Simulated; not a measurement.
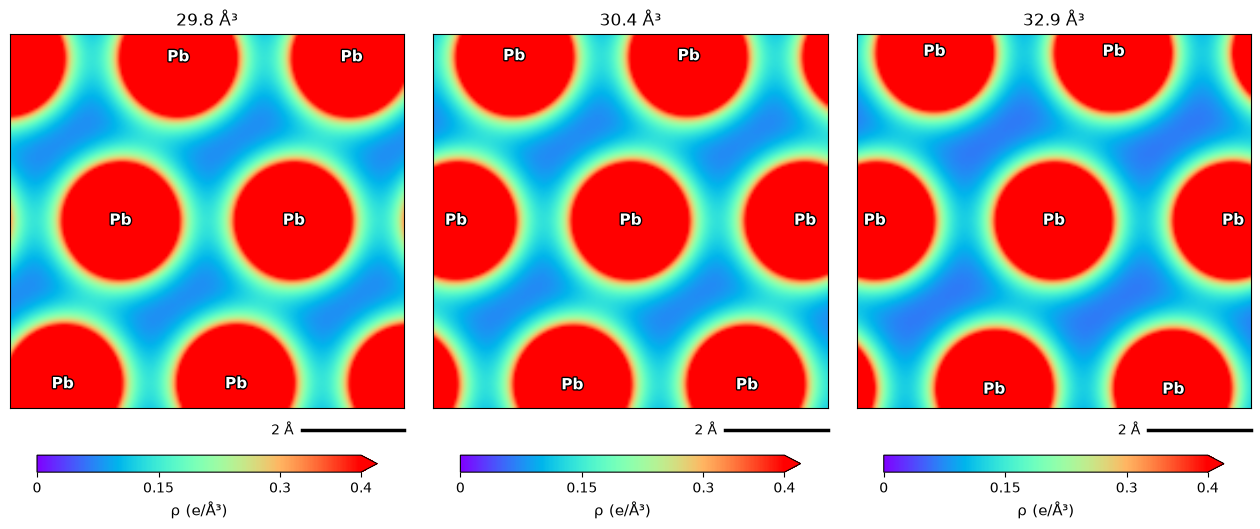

Pb. The valence pseudo-density of cells scaled evenly to different volumes (given per atom above each panel), on the (101̄) plane of each (indices in the axes of the cell below), at one length scale and on one colour scale.

A structure from a database of computed crystals, not necessarily the ambient phase.

The calculation used an electronic-structure code, Kohn-Sham DFT of a periodic cell, PBE0, built-in PAW.

In a PAW calculation such maps are meaningful between the atoms, not at the nuclei.

The largest cell:

```xyz
1
Lattice="-2.0185 2.0185 2.0185 2.0185 -2.0185 2.0185 2.0185 2.0185 -2.0185" Properties=species:S:1:pos:R:3 pbc="T T T"
Pb    0.0000    0.0000    0.0000
```

| volume (Å³/atom) | Pb–Pb contact in the plane (Å) | ρ at its midpoint (e/Å³) | pressure (GPa) | 
| --- | --- | --- | --- |
| 29.79 | 3.383 | 0.144 | 1.1 | 
| 30.41 | 3.406 | 0.138 | 0.1 | 
| 32.27 | 3.474 | ? | ? | 
| 32.90 | 3.496 | 0.120 | −2.7 | 

### What values belong in the row with question marks?

Over the known rows ln ρ falls by 1.60 per Å of Pb–Pb distance (a least-squares line), which gives 0.124 e/Å³ at 3.474 Å; the calculation gives 0.124 e/Å³. For the pressure, a straight line in volume between the neighbouring rows gives −2.0 GPa; the calculation gives −2.1.

Time and hardware: 4 timed runs behind this (PBE0 single point) took 6.8 to 8.5 s of wall time each, on 2 threads of Intel Xeon 6975P-C (Granite Rapids). Launch command: `dft run input.yaml --threads 2 --pin off --max-ram 5632MiB --backend cpu --events-out ev --progress --plain --runs-dir out`. The hosts were shared, and the program was a development build.
